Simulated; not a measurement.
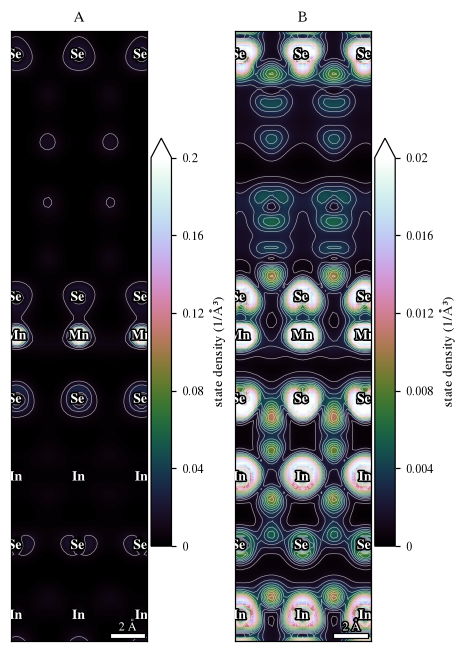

MnIn2Se4: densities of the states in two energy windows, on the (010) plane of the conventional cell.

Space group R3m; the calculation finds a residual pressure of about −3 GPa at this fixed cell; spin-polarised. Net moment 4.8 μB in the 7-atom cell of the calculation; other magnetic orders weren't tried. The cell comes from a database of computed structures, not from a measurement.

Level of theory: DFT PBEsol, scalar-relativistic, plane waves, PAW.

Core electrons are frozen (PAW), so the fields are smoothed inside the atomic spheres.

The windows, about the Fermi level, are −4.7 to −2.4 eV and 0.0 to +1.2 eV. Which panel shows which?

Answer. Panel A: −4.7 to −2.4 eV, the middle third of the occupied valence band, mainly Se 4p (65 %), Mn 3d (20 %) and In 5p (10 %).
Panel B: 0.0 to +1.2 eV, the empty states just over the Fermi level, mainly Se 4p (40 %), In 5s (30 %) and Mn 3d (20 %).
The characters are Löwdin shares on a minimal set of atomic orbitals.

The run took 4.1 min on 2 threads of Intel(R) Xeon(R) Processor @ 2.70GHz, with other jobs on the host, peak memory 2.8 GiB.
